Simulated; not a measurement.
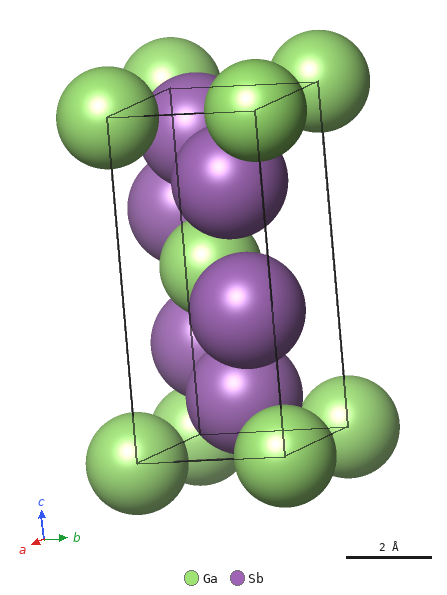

Structure drawing (space-filling), viewed slightly off an axis. The lines enclose the unit cell; boundary atoms appear with their images.

GaSb3, a = 4.76 Å, b = 4.92 Å, c = 8.90 Å, α = 75.80°, β = 75.49°, γ = 64.66°.

Results below were computed with DFT PBE+D3(BJ), scalar-relativistic, plane waves, PAW; the settings were a kinetic-energy cutoff of 420 eV, k-points about 0.13 Å⁻¹ apart, Gaussian smearing of 0.15 eV, no spin polarisation.

How large a gap does the method give, if there is one?

No gap: in this calculation bands cross the Fermi level.

What pressure does the calculation give for this cell?

The computed pressure is 8.3 GPa (compressed: it would expand).

It goes back to a structure listed in the Materials Project. The cell was then strained or its atoms displaced on purpose. The program was used for an electronic-structure calculation on it.

At this level of theory the cell isn't at rest (compressed, at 8 GPa and force components up to 0.8 eV/Å), so its distances can differ from those at equilibrium, the more so the softer the solid.

Cost: the PBE+D3(BJ) single point behind this (8 atoms in its input) took 2.4 min of wall time on 2 threads of Intel Xeon 6975P-C (Granite Rapids), with a peak memory of 4.2 GiB. The host was shared, so the time is rough. The program was a development build.
